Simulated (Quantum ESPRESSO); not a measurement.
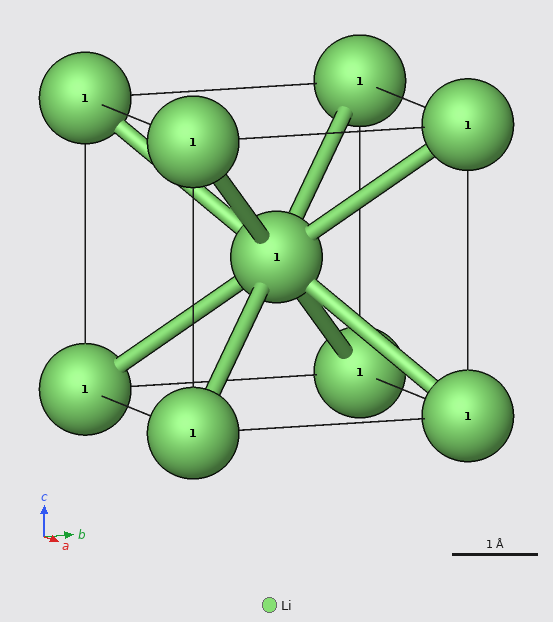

*The input geometry (ball-and-stick view of the cell 2 times as large as that of the calculation, set on its symmetry axes, seen slightly off an axis; atoms are numbered from 1 in the order of the input).*

Near neighbours in the crystal (not all of them lie inside the picture): Li has 8 Li at 3.04 Å.

Li: density-of-states run (part 1 of 2)

The run: density-of-states run of Li (Im-3m, 1 atom in the cell). Method and program: Kohn-Sham DFT of a periodic cell, AM05, unnamed-code NC SR PBE, no spin polarisation (Quantum ESPRESSO 7.5).

The structure derives from an entry of the Crystallography Open Database.

Input file:
```
&CONTROL
  calculation = 'scf'
  prefix = 'pwscf'
  outdir = './tmp'
  pseudo_dir = './pseudo'
  tprnfor = .true.
  tstress = .true.
  disk_io = 'low'
/
&SYSTEM
  space_group = 229
  A = 3.5093
  nat = 1
  ntyp = 1
  ecutwfc = 76
  nbnd = 6
  input_dft = 'XC-000I-000I-120L-135L-000I-000I'
  occupations = 'smearing'
  smearing = 'fd'
  degauss = 0.00367493
/
&ELECTRONS
  conv_thr = 2d-10
  electron_maxstep = 120
  mixing_beta = 0.5
/
ATOMIC_SPECIES
Li     6.9400 Li.upf
ATOMIC_POSITIONS crystal_sg
Li     0.0000000000    0.0000000000    0.0000000000
K_POINTS automatic
11 11 11 0 0 0
```

File nscf.in:
```
&CONTROL
  calculation = 'nscf'
  prefix = 'pwscf'
  outdir = './tmp'
  pseudo_dir = './pseudo'
  disk_io = 'low'
/
&SYSTEM
  space_group = 229
  A = 3.5093
  nat = 1
  ntyp = 1
  ecutwfc = 76
  nbnd = 6
  input_dft = 'XC-000I-000I-120L-135L-000I-000I'
  occupations = 'tetrahedra_opt'
/
&ELECTRONS
  conv_thr = 1d-08
  electron_maxstep = 120
  mixing_beta = 0.5
/
ATOMIC_SPECIES
Li     6.9400 Li.upf
ATOMIC_POSITIONS crystal_sg
Li     0.0000000000    0.0000000000    0.0000000000
K_POINTS automatic
17 17 17 0 0 0
```

File dos.in:
```
&DOS
  prefix = 'pwscf'
  outdir = './tmp'
  fildos = 'dos.dat'
  Emin = -14
  Emax = 11
  DeltaE = 0.05
/
```

Launched with:
```bash
OMP_NUM_THREADS=1 pw.x -in pw.in > pw.out
OMP_NUM_THREADS=1 pw.x -in nscf.in > nscf.out
OMP_NUM_THREADS=1 dos.x -in dos.in > dos.out
```

Log:
```
This program is part of the open-source Quantum ESPRESSO suite
     for quantum simulation of materials; please cite
         "P. Giannozzi et al., J. Phys.:Condens. Matter 21 395502 (2009);
         "P. Giannozzi et al., J. Phys.:Condens. Matter 29 465901 (2017);
         "P. Giannozzi et al., J. Chem. Phys. 152 154105 (2020);
          URL
     in publications or presentations arising from this work. More details at

     IMPORTANT: XC functional enforced from input :
     Exchange-correlation= XC-000I-000I-120L-135L-000I-000I
                           (   0   0 120 135   0   0   0)
     Any further DFT definition will be discarded
     Please, verify this is what you really want

     G-vector sticks info
     --------------------
     sticks:   dense  smooth     PW     G-vecs:    dense   smooth      PW
     Sum         749     749    229                13067    13067    2171

     Using Slab Decomposition

     bravais-lattice index     =            3
     lattice parameter (alat)  =       6.6316  a.u.
     unit-cell volume          =     145.8237 (a.u.)^3
     number of atoms/cell      =            1
     number of atomic types    =            1
     number of electrons       =         3.00
     number of Kohn-Sham states=            6
     kinetic-energy cutoff     =      76.0000  Ry
     charge density cutoff     =     304.0000  Ry
     scf convergence threshold =      2.0E-10
     mixing beta               =       0.5000
     number of iterations used =            8  plain     mixing
     Exchange-correlation= XC-000I-000I-120L-135L-000I-000I
                           (   0   0 120 135   0   0   0)

     celldm(1)=   6.631616  celldm(2)=   0.000000  celldm(3)=   0.000000
     celldm(4)=   0.000000  celldm(5)=   0.000000  celldm(6)=   0.000000

     crystal axes: (cart. coord. in units of alat)
               a(1) = (   0.500000   0.500000   0.500000 )
               a(2) = (  -0.500000   0.500000   0.500000 )
               a(3) = (  -0.500000  -0.500000   0.500000 )

     reciprocal axes: (cart. coord. in units 2 pi/alat)
               b(1) = (  1.000000  0.000000  1.000000 )
               b(2) = ( -1.000000  1.000000  0.000000 )
               b(3) = (  0.000000 -1.000000  1.000000 )

     PseudoPot. # 1 for Li read from file:
     Li.upf
     Pseudo is Norm-conserving, Zval =  3.0
    unnamed make-channels, of a published file: Generated using ONCVPSP code by D. R.
     Using radial grid of 1944 points,  4 beta functions with:
                l(1) =   0
                l(2) =   0
                l(3) =   1
                l(4) =   1

     atomic species   valence    mass     pseudopotential
     Li                3.00     6.94000     Li( 1.00)

     48 Sym. Ops., with inversion, found

   Cartesian axes

     site n.     atom                  positions (alat units)
         1        Li     tau(   1) = (   0.0000000   0.0000000   0.0000000  )

     number of k points=    56  Fermi-Dirac smearing, width (Ry)=  0.0037
                       cart. coord. in units 2pi/alat
        k(    1) = (   0.0000000   0.0000000   0.0000000), wk =   0.0015026
        k(    2) = (   0.0000000  -0.0909091   0.0909091), wk =   0.0180316
        k(    3) = (   0.0000000  -0.1818182   0.1818182), wk =   0.0180316
        k(    4) = (   0.0000000  -0.2727273   0.2727273), wk =   0.0180316
        k(    5) = (   0.0000000  -0.3636364   0.3636364), wk =   0.0180316
        k(    6) = (   0.0000000  -0.4545455   0.4545455), wk =   0.0180316
        k(    7) = (  -0.0909091  -0.0909091   0.1818182), wk =   0.0360631
        k(    8) = (  -0.0909091  -0.1818182   0.2727273), wk =   0.0721262
        k(    9) = (  -0.0909091  -0.2727273   0.3636364), wk =   0.0721262
        k(   10) = (  -0.0909091  -0.3636364   0.4545455), wk =   0.0721262
        k(   11) = (  -0.0909091   0.5454545  -0.4545455), wk =   0.0360631
        k(   12) = (  -0.1818182  -0.1818182   0.3636364), wk =   0.0360631
        k(   13) = (  -0.1818182  -0.2727273   0.4545455), wk =   0.0721262
        k(   14) = (  -0.1818182   0.6363636  -0.4545455), wk =   0.0721262
        k(   15) = (  -0.2727273   0.7272727  -0.4545455), wk =   0.0360631
        k(   16) = (  -0.2727273   0.6363636  -0.3636364), wk =   0.0360631
        k(   17) = (   0.0000000   0.0000000   0.1818182), wk =   0.0090158
        k(   18) = (   0.0000000  -0.0909091   0.2727273), wk =   0.0360631
        k(   19) = (   0.0000000  -0.1818182   0.3636364), wk =   0.0360631
        k(   20) = (   0.0000000  -0.2727273   0.4545455), wk =   0.0360631
        k(   21) = (   0.0000000  -0.3636364   0.5454545), wk =   0.0360631
        k(   22) = (  -0.0909091  -0.0909091   0.3636364), wk =   0.0360631
        k(   23) = (  -0.0909091  -0.1818182   0.4545455), wk =   0.0721262
        k(   24) = (  -0.0909091  -0.2727273   0.5454545), wk =   0.0721262
        k(   25) = (  -0.0909091   0.6363636  -0.3636364), wk =   0.0360631
        k(   26) = (  -0.1818182   0.1818182   0.1818182), wk =   0.0120210
        k(   27) = (  -0.1818182  -0.1818182   0.5454545), wk =   0.0360631
        k(   28) = (  -0.1818182   0.7272727  -0.3636364), wk =   0.0721262
        k(   29) = (  -0.2727273   0.2727273   0.1818182), wk =   0.0360631
        k(   30) = (  -0.2727273   0.7272727  -0.2727273), wk =   0.0120210
        k(   31) = (  -0.3636364   0.3636364   0.1818182), wk =   0.0360631
        k(   32) = (  -0.3636364   0.2727273   0.2727273), wk =   0.0360631
        k(   33) = (   0.5454545  -0.5454545   0.1818182), wk =   0.0360631
        k(   34) = (   0.5454545  -0.6363636   0.2727273), wk =   0.0721262
        k(   35) = (   0.4545455  -0.5454545   0.2727273), wk =   0.0360631
        k(   36) = (   0.4545455  -0.6363636   0.3636364), wk =   0.0360631
        k(   37) = (   0.0000000   0.0000000   0.3636364), wk =   0.0090158
        k(   38) = (   0.0000000  -0.0909091   0.4545455), wk =   0.0360631
        k(   39) = (   0.0000000  -0.1818182   0.5454545), wk =   0.0360631
        k(   40) = (   0.0000000  -0.2727273   0.6363636), wk =   0.0360631
        k(   41) = (  -0.0909091  -0.0909091   0.5454545), wk =   0.0360631
        k(   42) = (  -0.0909091  -0.1818182   0.6363636), wk =   0.0721262
        k(   43) = (  -0.0909091   0.7272727  -0.2727273), wk =   0.0360631
        k(   44) = (  -0.1818182   0.8181818  -0.2727273), wk =   0.0360631
        k(   45) = (   0.6363636  -0.6363636   0.3636364), wk =   0.0120210
        k(   46) = (   0.5454545  -0.5454545   0.3636364), wk =   0.0360631
        k(   47) = (   0.4545455  -0.5454545   0.4545455), wk =   0.0120210
        k(   48) = (   0.0000000   0.0000000   0.5454545), wk =   0.0090158
        k(   49) = (   0.0000000  -0.0909091   0.6363636), wk =   0.0360631
        k(   50) = (   0.0000000  -0.1818182   0.7272727), wk =   0.0360631
        k(   51) = (  -0.0909091  -0.0909091   0.7272727), wk =   0.0360631
        k(   52) = (  -0.0909091   0.8181818  -0.1818182), wk =   0.0360631
        k(   53) = (   0.0000000   0.0000000   0.7272727), wk =   0.0090158
        k(   54) = (   0.0000000  -0.0909091   0.8181818), wk =   0.0360631
        k(   55) = (  -0.0909091   0.9090909  -0.0909091), wk =   0.0120210
        k(   56) = (   0.0000000   0.0000000   0.9090909), wk =   0.0090158

     Dense  grid:    13067 G-vectors     FFT dimensions: (  32,  32,  32)

     WARNING: libxc functional with ID  120 depends
      on external parameters: check the user_guide of
      QE if you need to modify them or to check their
      default values.

     WARNING: libxc functional with ID  135 depends
      on external parameters: check the user_guide of
      QE if you need to modify them or to check their
      default values.

     Initial potential from superposition of free atoms

     starting charge       2.9954, renormalised to       3.0000
     Starting wfcs are    2 randomized atomic wfcs +    4 random wfcs

     Self-consistent Calculation

     iteration #  1     ecut=    76.00 Ry     beta= 0.50
     Davidson diagonalization with overlap
     ethr =  1.00E-02,  avg # of iterations =  6.6

     Threshold (ethr) on eigenvalues was too large:
     Diagonalizing with lowered threshold

     Davidson diagonalization with overlap
     ethr =  1.86E-05,  avg # of iterations =  4.8

     total energy              =     -14.34891713 Ry
     estimated scf accuracy    <       0.00054940 Ry

     iteration #  2     ecut=    76.00 Ry     beta= 0.50
     Davidson diagonalization with overlap
     ethr =  1.83E-05,  avg # of iterations =  1.0

     total energy              =     -14.34886146 Ry
     estimated scf accuracy    <       0.00010234 Ry

     iteration #  3     ecut=    76.00 Ry     beta= 0.50
     Davidson diagonalization with overlap
     ethr =  3.41E-06,  avg # of iterations =  1.6

     total energy              =     -14.34887125 Ry
     estimated scf accuracy    <       0.00000056 Ry

     iteration #  4     ecut=    76.00 Ry     beta= 0.50
     Davidson diagonalization with overlap
     ethr =  1.87E-08,  avg # of iterations =  1.6

     total energy              =     -14.34887131 Ry
     estimated scf accuracy    <       0.00000001 Ry

     iteration #  5     ecut=    76.00 Ry     beta= 0.50
     Davidson diagonalization with overlap
     ethr =  3.99E-10,  avg # of iterations =  1.8

     total energy              =     -14.34887132 Ry
     estimated scf accuracy    <          3.1E-10 Ry

     iteration #  6     ecut=    76.00 Ry     beta= 0.50
     Davidson diagonalization with overlap
     ethr =  1.03E-11,  avg # of iterations =  1.0

     End of self-consistent calculation

          k = 0.0000 0.0000 0.0000 (  1601 PWs)   bands (ev):

   -45.1715  -2.7008  14.9085  14.9085  14.9085  19.3495

          k = 0.0000-0.0909 0.0909 (  1607 PWs)   bands (ev):

   -45.1703  -2.5477  13.8429  14.2001  14.6400  17.7262

          k = 0.0000-0.1818 0.1818 (  1613 PWs)   bands (ev):

   -45.1669  -2.0881  11.2373  12.9888  13.9520  16.3037

          k = 0.0000-0.2727 0.2727 (  1619 PWs)   bands (ev):

   -45.1625  -1.3252   8.4536  11.9404  13.1736  15.1065

          k = 0.0000-0.3636 0.3636 (  1621 PWs)   bands (ev):

   -45.1584  -0.2891   5.9900  11.2092  12.5660  14.3051

          k = 0.0000-0.4545 0.4545 (  1631 PWs)   bands (ev):

   -45.1560   0.8086   4.1640  10.8373  12.2429  13.9039

          k =-0.0909-0.0909 0.1818 (  1618 PWs)   bands (ev):

   -45.1679  -2.2411  12.5772  12.6808  13.8195  17.0732

          k =-0.0909-0.1818 0.2727 (  1628 PWs)   bands (ev):

   -45.1641  -1.6279   9.8602  11.5256  12.8596  16.7305

          k =-0.0909-0.2727 0.3636 (  1629 PWs)   bands (ev):

   -45.1598  -0.7177   7.2193  10.6683  12.0583  16.0921

          k =-0.0909-0.3636 0.4545 (  1631 PWs)   bands (ev):

   -45.1566   0.4167   5.0078  10.1395  11.5459  15.6255

          k =-0.0909 0.5455-0.4545 (  1629 PWs)   bands (ev):

   -45.1554   1.1985   3.8624   9.9612  11.3712  15.4614

          k =-0.1818-0.1818 0.3636 (  1623 PWs)   bands (ev):

   -45.1603  -0.8610   8.2610   9.5153  12.0373  16.9811

          k =-0.1818-0.2727 0.4545 (  1629 PWs)   bands (ev):

   -45.1569   0.1934   6.0920   8.5650  11.4649  17.1171

          k =-0.1818 0.6364-0.4545 (  1632 PWs)   bands (ev):

   -45.1549   1.3635   4.2610   8.1675  11.1656  17.0863

          k =-0.2727 0.7273-0.4545 (  1635 PWs)   bands (ev):

   -45.1547   1.3782   4.7598   7.1945  11.1278  17.9451

          k =-0.2727 0.6364-0.3636 (  1638 PWs)   bands (ev):

   -45.1539   2.3895   3.6254   6.8014  11.0125  18.3186

          k = 0.0000 0.0000 0.1818 (  1605 PWs)   bands (ev):

   -45.1690  -2.3939  13.3906  13.3906  14.2696  16.4181

          k = 0.0000-0.0909 0.2727 (  1619 PWs)   bands (ev):

   -45.1657  -1.9323  11.2302  12.0985  13.7660  15.4049

          k = 0.0000-0.1818 0.3636 (  1630 PWs)   bands (ev):

   -45.1614  -1.1655   8.5311  11.0129  13.0759  15.5394

          k = 0.0000-0.2727 0.4545 (  1639 PWs)   bands (ev):

   -45.1575  -0.1214   6.0856  10.2638  12.5015  15.6439

          k = 0.0000-0.3636 0.5455 (  1633 PWs)   bands (ev):

   -45.1551   0.9966   4.2483   9.8843  12.1938  15.2518

          k =-0.0909-0.0909 0.3636 (  1628 PWs)   bands (ev):

   -45.1620  -1.3141   9.6900  10.3418  13.3902  14.5982

          k =-0.0909-0.1818 0.4545 (  1637 PWs)   bands (ev):

   -45.1580  -0.3945   7.3350   9.3120  12.8521  14.8308

          k =-0.0909-0.2727 0.5455 (  1636 PWs)   bands (ev):

   -45.1550   0.7637   5.1650   8.7557  12.4038  15.3888

          k =-0.0909 0.6364-0.3636 (  1637 PWs)   bands (ev):

   -45.1538   1.5932   3.9875   8.5715  12.2436  15.6273

          k =-0.1818 0.1818 0.1818 (  1613 PWs)   bands (ev):

   -45.1650  -1.7818  11.2921  11.2921  11.7721  17.7501
```

Time and hardware: the Quantum ESPRESSO run behind this needed 30 s of wall time on one thread of Arm Neoverse N1. The host was shared, so the time is rough.
